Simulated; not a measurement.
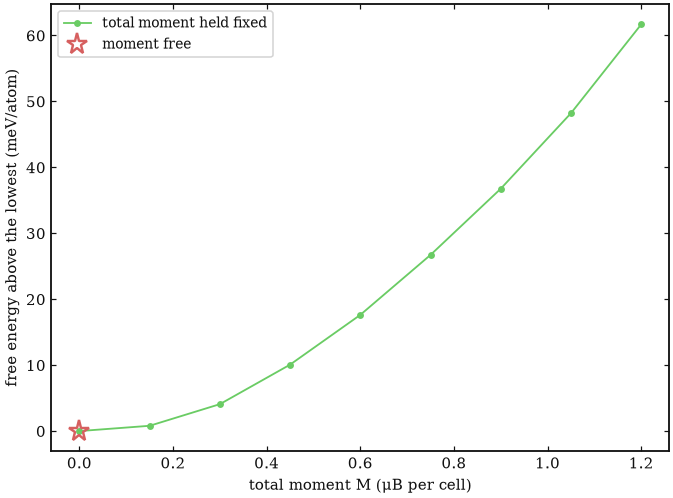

Fixed-spin-moment scan.
Nb2CS2 (P-3m1, 5 atoms in the cell); the program, DFT, PBE+U, PAW, plane waves, scalar-relativistic; cutoff 420 eV, 8×8×3 k-mesh, Fermi–Dirac smearing of 0.05 eV, collinear spins, U = 3.1 eV on Nb d.

Question: What does the curve say about the magnetic state?

Answer: Among the held moments the energy is lowest at M = 0 μB. The best free run ends at M = 0.0 μB, at or below every held value. Antiparallel orders weren't tried, and these are the states found from these starts; lower ones may exist.

Timing: 11 timed runs behind this (inputs of 5 atoms) needed 2.4 to 6.5 s of wall time each (median 4.4 s), on 2 threads of Arm Neoverse V2. The hosts were shared with other jobs. The program was a development build.
